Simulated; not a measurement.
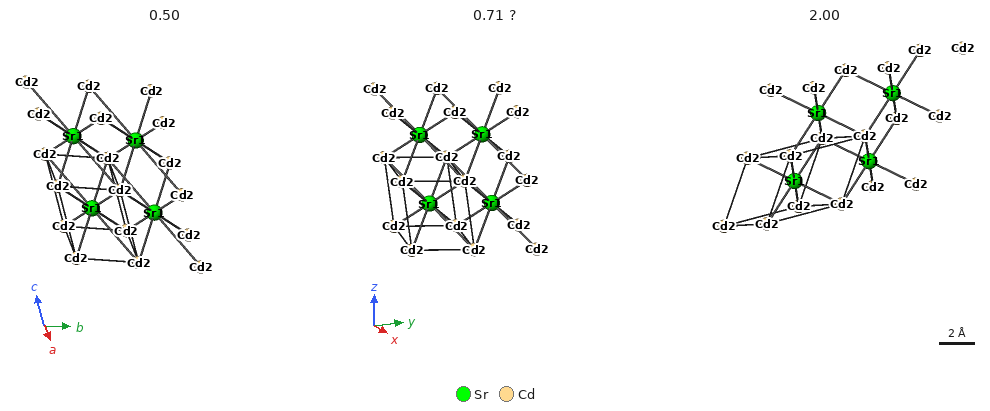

A crystal of SrCd (Pm-3m): the ratio of the cell's length along [111] to its lengths across, counted as 1 for the reference, is changed at fixed volume (a trigonal path), with the atoms kept at their fractional coordinates. x, y and z are the Cartesian axes of the input. A ball-and-stick model of the cell of the calculation, repeated 1 × 2 × 2 with one cell outlined, seen slightly off an axis.

Level of theory: DFT r2SCAN, scalar-relativistic, plane waves, PAW. (plane-wave cutoff 500 eV; k-point mesh 14 × 14 × 14; occupations gaussian; smearing width 0.15 eV; no spin polarisation). Energies (free energies at the smearing named) are counted from the cell as listed in its source, which wasn't relaxed.

```tsv
axial ratio over its reference value	ΔE (meV/atom)
0.50	3572
0.60	1457
0.71	?
0.85	97
1.00	0
1.41	218
2.00	307
```

### Fill in the missing row.

A straight line between the two neighbours gives 859 meV/atom. A cubic through the four nearest rows (0.50, 0.60, 0.85, 1.00) gives, with Lagrange weights, (−0.2552)(3572) + (0.8526)(1457) + (0.5104)(97) + (−0.1078)(0) = 380 meV/atom. The calculation gives 526 meV/atom, so the cubic is 146 meV/atom too low and the straight line 333 meV/atom too high, as the curve bends upwards here.

The whole profile:

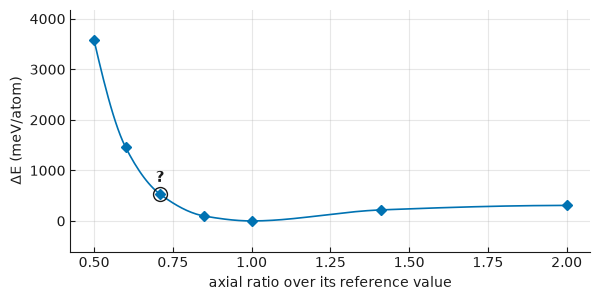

Time and hardware: 6 of the runs behind this (r2SCAN single point; inputs of 2 atoms) took 25 to 66 s of wall time each (median 50 s), on one thread of Arm Neoverse V1. Launch command: `dft run input.yaml --threads 1 --pin off --max-ram 2560MiB --backend cpu --events-out ev --progress --plain --runs-dir out`. The hosts were shared with other jobs. The program was a development build.
